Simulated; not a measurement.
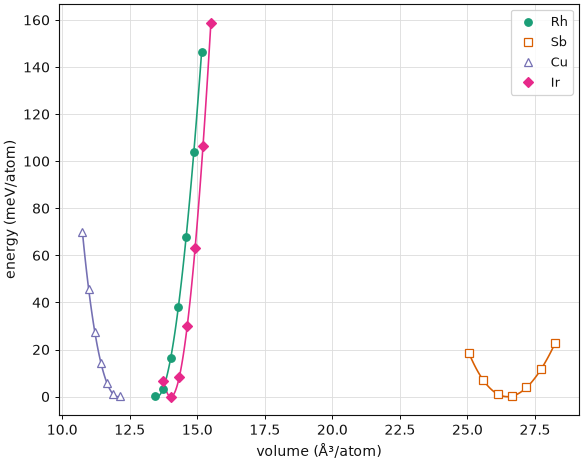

The plot gives the computed energy against volume, with one curve for each element, for Cu, Ir, Rh and Sb (all in space group P6_3/mmc (No. 194)).

How it was computed, with an electronic-structure code: plane-wave DFT, no spin polarisation; energies at scaled volumes of the given cell, shape and fractions fixed, counted from the fit's minimum, third-order Birch-Murnaghan fit. Level: HSE06.

```csv
setting,value
occupations,Fermi–Dirac
smearing width,0.05 eV
potentials,built-in PAW
wave cutoff,420 eV
density cutoff,1680 eV
```

Settings that differ: Rh: k mesh 6×6×4; Sb: k mesh 6×6×4; Cu: k mesh 8×8×4; Ir: k mesh 6×6×4.

> Order the curves by fitted equilibrium volume, smallest first.

Cu 12.068, Rh 13.506, Ir 14.020, Sb 26.483 Å³/atom.

> Order the curves by fitted bulk modulus, smallest first.

Sb 69.7, Cu 124.9, Rh 294.6, Ir 398.0 GPa.

Caveats: coarse k mesh (Rh, Cu, Ir); the atomic fractions, and in a volume scan the shape, are frozen while scaling, which makes layered, chain and framework solids too stiff.

The computed values:

Rh:
| volume (Å³/atom) | energy (meV/atom) |
| --- | --- |
| 13.44 | 0 |
| 13.73 | 3 |
| 14.02 | 16 |
| 14.30 | 38 |
| 14.59 | 68 |
| 14.87 | 104 |
| 15.16 | 146 |

Sb:
| volume (Å³/atom) | energy (meV/atom) |
| --- | --- |
| 25.05 | 18.53 |
| 25.59 | 7.01 |
| 26.12 | 1.10 |
| 26.65 | 0.23 |
| 27.19 | 3.89 |
| 27.72 | 11.55 |
| 28.25 | 22.84 |

Cu:
| volume (Å³/atom) | energy (meV/atom) |
| --- | --- |
| 10.75 | 69.79 |
| 10.98 | 45.83 |
| 11.21 | 27.50 |
| 11.44 | 14.24 |
| 11.66 | 5.63 |
| 11.89 | 1.00 |
| 12.12 | 0.09 |

Ir:
| volume (Å³/atom) | energy (meV/atom) |
| --- | --- |
| 13.75 | 7 |
| 14.04 | 0 |
| 14.33 | 8 |
| 14.63 | 30 |
| 14.92 | 63 |
| 15.21 | 107 |
| 15.50 | 159 |

Run times: 4 timed runs behind this (HSE06 equation of state; inputs of 2 atoms) took 70 s to 3.2 min of wall time each, on 2 threads of AMD EPYC 7R13 (Zen 3). The hosts were shared with other jobs. The program was a development build.
